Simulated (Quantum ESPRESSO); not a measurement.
**AlIr: band-structure run (part 1 of 2)**

The run: band-structure run of AlIr (Pm-3m, 2 atoms in the cell). Method and program: Kohn-Sham DFT of a periodic cell, LDA, PseudoDojo 0.4.1 SR LDA standard, no spin polarisation (Quantum ESPRESSO 7.5).

The structure derives from a Materials Project entry.

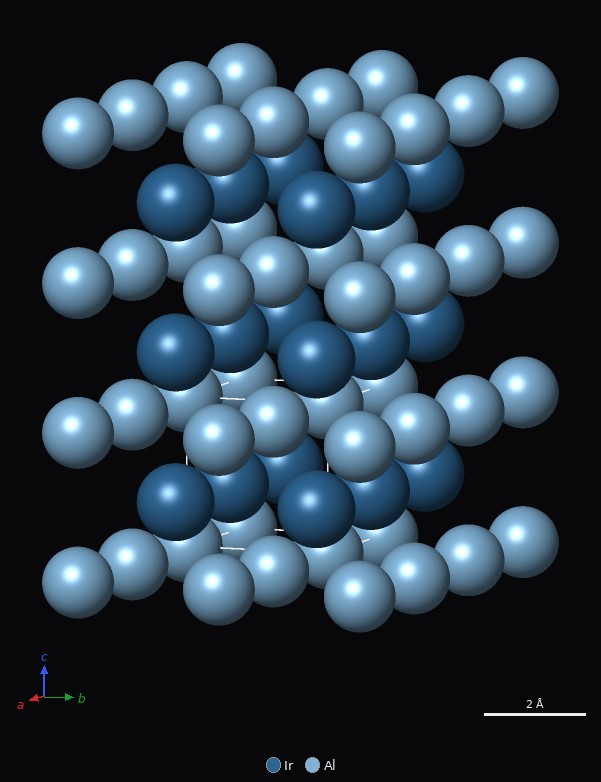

*The input geometry (spheres-only view of the cell of the calculation, repeated 3 × 2 × 3, seen slightly off an axis).*

### The input
```
&CONTROL
  calculation = 'scf'
  prefix = 'pwscf'
  outdir = './tmp'
  pseudo_dir = './pseudo'
  tprnfor = .true.
  tstress = .true.
  disk_io = 'low'
/
&SYSTEM
  ibrav = 0
  A = 2.99455485
  nat = 2
  ntyp = 2
  ecutwfc = 56
  nbnd = 16
  occupations = 'smearing'
  smearing = 'fd'
  degauss = 0.00367493
/
&ELECTRONS
  conv_thr = 4d-10
  electron_maxstep = 120
  mixing_beta = 0.5
/
ATOMIC_SPECIES
Ir   192.2170 Ir.upf
Al    26.9815 Al.upf
CELL_PARAMETERS alat
   1.0000000000    0.0000000000    0.0000000000
   0.0000000000    1.0000000000    0.0000000000
   0.0000000000    0.0000000000    1.0000000000
ATOMIC_POSITIONS alat
Ir     0.5000000000    0.5000000000    0.5000000000
Al     0.0000000000    0.0000000000    0.0000000000
K_POINTS automatic
9 9 9 0 0 0
```

### File bands.in
```
&CONTROL
  calculation = 'bands'
  prefix = 'pwscf'
  outdir = './tmp'
  pseudo_dir = './pseudo'
  disk_io = 'low'
  verbosity = 'high'
/
&SYSTEM
  ibrav = 0
  A = 2.99455485
  nat = 2
  ntyp = 2
  ecutwfc = 56
  nbnd = 16
  occupations = 'smearing'
  smearing = 'fd'
  degauss = 0.00367493
/
&ELECTRONS
  conv_thr = 1d-08
  electron_maxstep = 120
  mixing_beta = 0.5
  diago_full_acc = .true.
  startingwfc = 'random'
/
ATOMIC_SPECIES
Ir   192.2170 Ir.upf
Al    26.9815 Al.upf
CELL_PARAMETERS alat
   1.0000000000    0.0000000000    0.0000000000
   0.0000000000    1.0000000000    0.0000000000
   0.0000000000    0.0000000000    1.0000000000
ATOMIC_POSITIONS alat
Ir     0.5000000000    0.5000000000    0.5000000000
Al     0.0000000000    0.0000000000    0.0000000000
K_POINTS crystal
60
 0.0000000000  0.0000000000  0.0000000000 1
 0.0000000000  0.0714285714  0.0000000000 1
 0.0000000000  0.1428571429  0.0000000000 1
 0.0000000000  0.2142857143  0.0000000000 1
 0.0000000000  0.2857142857  0.0000000000 1
 0.0000000000  0.3571428571  0.0000000000 1
 0.0000000000  0.4285714286  0.0000000000 1
 0.0000000000  0.5000000000  0.0000000000 1
 0.0714285714  0.5000000000  0.0000000000 1
 0.1428571429  0.5000000000  0.0000000000 1
 0.2142857143  0.5000000000  0.0000000000 1
 0.2857142857  0.5000000000  0.0000000000 1
 0.3571428571  0.5000000000  0.0000000000 1
 0.4285714286  0.5000000000  0.0000000000 1
 0.5000000000  0.5000000000  0.0000000000 1
 0.4545454545  0.4545454545  0.0000000000 1
 0.4090909091  0.4090909091  0.0000000000 1
 0.3636363636  0.3636363636  0.0000000000 1
 0.3181818182  0.3181818182  0.0000000000 1
 0.2727272727  0.2727272727  0.0000000000 1
 0.2272727273  0.2272727273  0.0000000000 1
 0.1818181818  0.1818181818  0.0000000000 1
 0.1363636364  0.1363636364  0.0000000000 1
 0.0909090909  0.0909090909  0.0000000000 1
 0.0454545455  0.0454545455  0.0000000000 1
 0.0000000000  0.0000000000  0.0000000000 1
 0.0357142857  0.0357142857  0.0357142857 1
 0.0714285714  0.0714285714  0.0714285714 1
 0.1071428571  0.1071428571  0.1071428571 1
 0.1428571429  0.1428571429  0.1428571429 1
 0.1785714286  0.1785714286  0.1785714286 1
 0.2142857143  0.2142857143  0.2142857143 1
 0.2500000000  0.2500000000  0.2500000000 1
 0.2857142857  0.2857142857  0.2857142857 1
 0.3214285714  0.3214285714  0.3214285714 1
 0.3571428571  0.3571428571  0.3571428571 1
 0.3928571429  0.3928571429  0.3928571429 1
 0.4285714286  0.4285714286  0.4285714286 1
 0.4642857143  0.4642857143  0.4642857143 1
 0.5000000000  0.5000000000  0.5000000000 1
 0.4545454545  0.5000000000  0.4545454545 1
 0.4090909091  0.5000000000  0.4090909091 1
 0.3636363636  0.5000000000  0.3636363636 1
 0.3181818182  0.5000000000  0.3181818182 1
 0.2727272727  0.5000000000  0.2727272727 1
 0.2272727273  0.5000000000  0.2272727273 1
 0.1818181818  0.5000000000  0.1818181818 1
 0.1363636364  0.5000000000  0.1363636364 1
 0.0909090909  0.5000000000  0.0909090909 1
 0.0454545455  0.5000000000  0.0454545455 1
 0.0000000000  0.5000000000  0.0000000000 1
 0.5000000000  0.5000000000  0.0000000000 1
 0.5000000000  0.5000000000  0.0625000000 1
 0.5000000000  0.5000000000  0.1250000000 1
 0.5000000000  0.5000000000  0.1875000000 1
 0.5000000000  0.5000000000  0.2500000000 1
 0.5000000000  0.5000000000  0.3125000000 1
 0.5000000000  0.5000000000  0.3750000000 1
 0.5000000000  0.5000000000  0.4375000000 1
 0.5000000000  0.5000000000  0.5000000000 1
```

Machine: 1 thread of Arm Neoverse V1, 24 GiB of memory available, shared host.

Run as:
```bash
OMP_NUM_THREADS=1 pw.x -in pw.in > pw.out
OMP_NUM_THREADS=1 pw.x -in bands.in > bands.out
```

### What the program printed
```
This program is part of the open-source Quantum ESPRESSO suite
     for quantum simulation of materials; please cite
         "P. Giannozzi et al., J. Phys.:Condens. Matter 21 395502 (2009);
         "P. Giannozzi et al., J. Phys.:Condens. Matter 29 465901 (2017);
         "P. Giannozzi et al., J. Chem. Phys. 152 154105 (2020);
          URL
     in publications or presentations arising from this work. More details at

     Message from routine setup:
     using ibrav=0 with symmetry is DISCOURAGED, use correct ibrav instead

     G-vector sticks info
     --------------------
     sticks:   dense  smooth     PW     G-vecs:    dense   smooth      PW
     Sum         577     577    177                10251    10251    1791

     Using Slab Decomposition

     bravais-lattice index     =            0
     lattice parameter (alat)  =       5.6589  a.u.
     unit-cell volume          =     181.2147 (a.u.)^3
     number of atoms/cell      =            2
     number of atomic types    =            2
     number of electrons       =        20.00
     number of Kohn-Sham states=           16
     kinetic-energy cutoff     =      56.0000  Ry
     charge density cutoff     =     224.0000  Ry
     scf convergence threshold =      4.0E-10
     mixing beta               =       0.5000
     number of iterations used =            8  plain     mixing
     Exchange-correlation= SLA  PW   NOGX NOGC
                           (   1   4   0   0   0   0   0)

     celldm(1)=   5.658889  celldm(2)=   0.000000  celldm(3)=   0.000000
     celldm(4)=   0.000000  celldm(5)=   0.000000  celldm(6)=   0.000000

     crystal axes: (cart. coord. in units of alat)
               a(1) = (   1.000000   0.000000   0.000000 )
               a(2) = (   0.000000   1.000000   0.000000 )
               a(3) = (   0.000000   0.000000   1.000000 )

     reciprocal axes: (cart. coord. in units 2 pi/alat)
               b(1) = (  1.000000  0.000000  0.000000 )
               b(2) = (  0.000000  1.000000  0.000000 )
               b(3) = (  0.000000  0.000000  1.000000 )

     PseudoPot. # 1 for Ir read from file:
     Ir.upf
     Pseudo is Norm-conserving + core correction, Zval = 17.0
     Generated using ONCVPSP code by D. R. Hamann
     Using radial grid of 1296 points,  8 beta functions with:
                l(1) =   0
                l(2) =   0
                l(3) =   1
                l(4) =   1
                l(5) =   2
                l(6) =   2
                l(7) =   3
                l(8) =   3

     PseudoPot. # 2 for Al read from file:
     Al.upf
     Pseudo is Norm-conserving + core correction, Zval =  3.0
     Generated using ONCVPSP code by D. R. Hamann
     Using radial grid of 1854 points,  6 beta functions with:
                l(1) =   0
                l(2) =   0
                l(3) =   1
                l(4) =   1
                l(5) =   2
                l(6) =   2

     atomic species   valence    mass     pseudopotential
     Ir               17.00   192.21700     Ir( 1.00)
     Al                3.00    26.98150     Al( 1.00)

     48 Sym. Ops., with inversion, found

   Cartesian axes

     site n.     atom                  positions (alat units)
         1        Ir     tau(   1) = (   0.5000000   0.5000000   0.5000000  )
         2        Al     tau(   2) = (   0.0000000   0.0000000   0.0000000  )

     number of k points=    35  Fermi-Dirac smearing, width (Ry)=  0.0037
                       cart. coord. in units 2pi/alat
        k(    1) = (   0.0000000   0.0000000   0.0000000), wk =   0.0027435
        k(    2) = (   0.0000000   0.0000000   0.1111111), wk =   0.0164609
        k(    3) = (   0.0000000   0.0000000   0.2222222), wk =   0.0164609
        k(    4) = (   0.0000000   0.0000000   0.3333333), wk =   0.0164609
        k(    5) = (   0.0000000   0.0000000   0.4444444), wk =   0.0164609
        k(    6) = (   0.0000000   0.1111111   0.1111111), wk =   0.0329218
        k(    7) = (   0.0000000   0.1111111   0.2222222), wk =   0.0658436
        k(    8) = (   0.0000000   0.1111111   0.3333333), wk =   0.0658436
        k(    9) = (   0.0000000   0.1111111   0.4444444), wk =   0.0658436
        k(   10) = (   0.0000000   0.2222222   0.2222222), wk =   0.0329218
        k(   11) = (   0.0000000   0.2222222   0.3333333), wk =   0.0658436
        k(   12) = (   0.0000000   0.2222222   0.4444444), wk =   0.0658436
        k(   13) = (   0.0000000   0.3333333   0.3333333), wk =   0.0329218
        k(   14) = (   0.0000000   0.3333333   0.4444444), wk =   0.0658436
        k(   15) = (   0.0000000   0.4444444   0.4444444), wk =   0.0329218
        k(   16) = (   0.1111111   0.1111111   0.1111111), wk =   0.0219479
        k(   17) = (   0.1111111   0.1111111   0.2222222), wk =   0.0658436
        k(   18) = (   0.1111111   0.1111111   0.3333333), wk =   0.0658436
        k(   19) = (   0.1111111   0.1111111   0.4444444), wk =   0.0658436
        k(   20) = (   0.1111111   0.2222222   0.2222222), wk =   0.0658436
        k(   21) = (   0.1111111   0.2222222   0.3333333), wk =   0.1316872
        k(   22) = (   0.1111111   0.2222222   0.4444444), wk =   0.1316872
        k(   23) = (   0.1111111   0.3333333   0.3333333), wk =   0.0658436
        k(   24) = (   0.1111111   0.3333333   0.4444444), wk =   0.1316872
        k(   25) = (   0.1111111   0.4444444   0.4444444), wk =   0.0658436
        k(   26) = (   0.2222222   0.2222222   0.2222222), wk =   0.0219479
        k(   27) = (   0.2222222   0.2222222   0.3333333), wk =   0.0658436
        k(   28) = (   0.2222222   0.2222222   0.4444444), wk =   0.0658436
        k(   29) = (   0.2222222   0.3333333   0.3333333), wk =   0.0658436
        k(   30) = (   0.2222222   0.3333333   0.4444444), wk =   0.1316872
        k(   31) = (   0.2222222   0.4444444   0.4444444), wk =   0.0658436
        k(   32) = (   0.3333333   0.3333333   0.3333333), wk =   0.0219479
        k(   33) = (   0.3333333   0.3333333   0.4444444), wk =   0.0658436
        k(   34) = (   0.3333333   0.4444444   0.4444444), wk =   0.0658436
        k(   35) = (   0.4444444   0.4444444   0.4444444), wk =   0.0219479

     Dense  grid:    10251 G-vectors     FFT dimensions: (  27,  27,  27)

     Initial potential from superposition of free atoms

     starting charge      19.9977, renormalised to      20.0000
     Starting wfcs are   14 randomized atomic wfcs +    2 random wfcs

     Self-consistent Calculation

     iteration #  1     ecut=    56.00 Ry     beta= 0.50
     Davidson diagonalization with overlap
     ethr =  1.00E-02,  avg # of iterations =  4.4

     Threshold (ethr) on eigenvalues was too large:
     Diagonalizing with lowered threshold

     Davidson diagonalization with overlap
     ethr =  1.17E-04,  avg # of iterations =  3.5

     total energy              =    -234.78929163 Ry
     estimated scf accuracy    <       0.02341651 Ry

     iteration #  2     ecut=    56.00 Ry     beta= 0.50
     Davidson diagonalization with overlap
     ethr =  1.17E-04,  avg # of iterations =  1.0

     total energy              =    -234.78844953 Ry
     estimated scf accuracy    <       0.00398861 Ry

     iteration #  3     ecut=    56.00 Ry     beta= 0.50
     Davidson diagonalization with overlap
     ethr =  1.99E-05,  avg # of iterations =  2.3

     total energy              =    -234.78872061 Ry
     estimated scf accuracy    <       0.00050437 Ry

     iteration #  4     ecut=    56.00 Ry     beta= 0.50
     Davidson diagonalization with overlap
     ethr =  2.52E-06,  avg # of iterations =  3.0

     total energy              =    -234.78881717 Ry
     estimated scf accuracy    <       0.00003117 Ry

     iteration #  5     ecut=    56.00 Ry     beta= 0.50
     Davidson diagonalization with overlap
     ethr =  1.56E-07,  avg # of iterations =  1.7

     total energy              =    -234.78882048 Ry
     estimated scf accuracy    <       0.00000055 Ry

     iteration #  6     ecut=    56.00 Ry     beta= 0.50
     Davidson diagonalization with overlap
     ethr =  2.76E-09,  avg # of iterations =  2.1
```

Timing: the LDA band structure behind this (2 atoms in its input) took 25 s of wall time on one thread of Arm Neoverse V1. The machine was shared with other jobs, which can slow a run.
